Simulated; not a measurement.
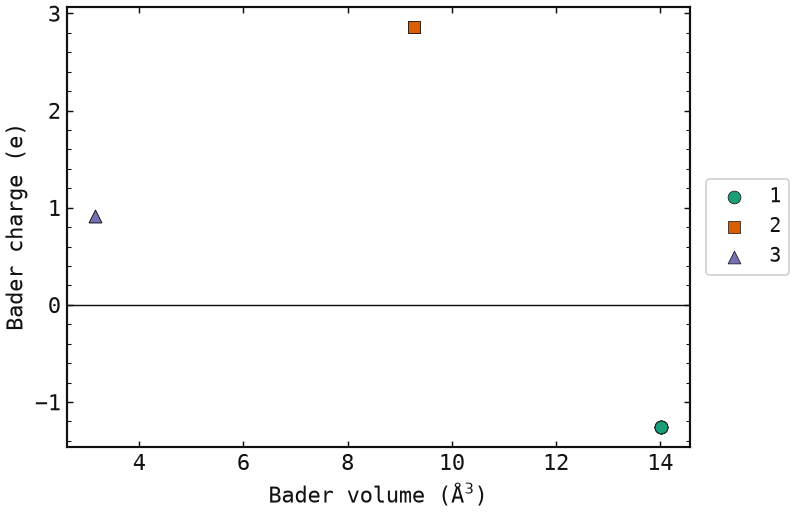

Bader charges of the atoms (positive: electrons lost), against the volumes of their basins.

Structure: LiNbO3, space group R3c (No. 161), 10 atoms in the cell; a = 5.55 Å, b = 5.55 Å, c = 5.55 Å, α = 55.75°, β = 55.75°, γ = 55.75°.

Computed with an electronic-structure code: DFT r2SCAN, scalar-relativistic, plane waves, PAW, no spin polarisation, 6×6×6 k mesh.

Which number is which element?

Answer. 1 is O; 2 is Nb; 3 is Li. The Bader charges are Nb +2.86 e, Li +0.91 e and O −1.26 e.

Timing: the r2SCAN single point behind this (10 atoms in its input) took 64 s (wall time) on 2 threads of Intel Xeon 6975P-C (Granite Rapids), with a peak memory of 1 GiB. The host was shared, and the program was a development build.
